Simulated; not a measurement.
Structure data:

```
Cu Au
1.0
     2.63794    0.00000    0.00000
     0.00000    2.63794    0.00000
     0.00000    0.00000    3.67778
Cu Au
1 1
Direct
  0.50000 0.50000 0.50000
  0.00000 0.00000 0.00000
```

What does this file describe?

Answer. The structure is one of CuAu. Space group: P4/mmm (No. 123). Lattice: primitive tetragonal. The structure is of the kind named CuAu (L1₀) type. In the cell are 1 Cu, 1 Au, which makes 1 formula unit. The coordination shell of Cu holds eight Au and four Cu in a cuboctahedral arrangement (2.62 Å to Au, 2.64 Å to Cu). About every Au there are eight Cu and four Au in a cuboctahedral arrangement (2.62 Å to Cu, 2.64 Å to Au). The bonds build a three-dimensional framework.

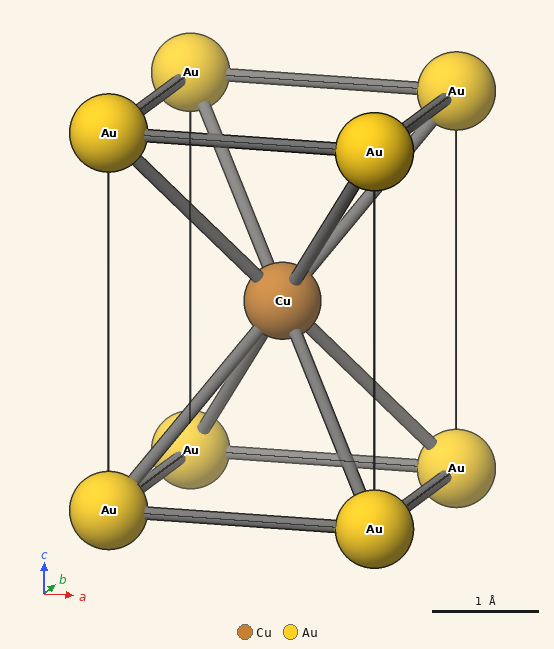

Drawn in the ball-and-stick manner and seen slightly off an axis. The conventional unit cell is drawn as a box.

The structure comes from a structure as deposited in the Crystallography Open Database. The cell was then strained or its atoms displaced on purpose. It went into a calculation with the program.

At this level of theory the cell isn't at rest (compressed, at 36 GPa), so its distances can differ from those at equilibrium, the more so the softer the solid.

Timing: the PBE single point behind this (2 atoms in its input) took 4.4 s on one thread (processor not recorded). The program was a development build.
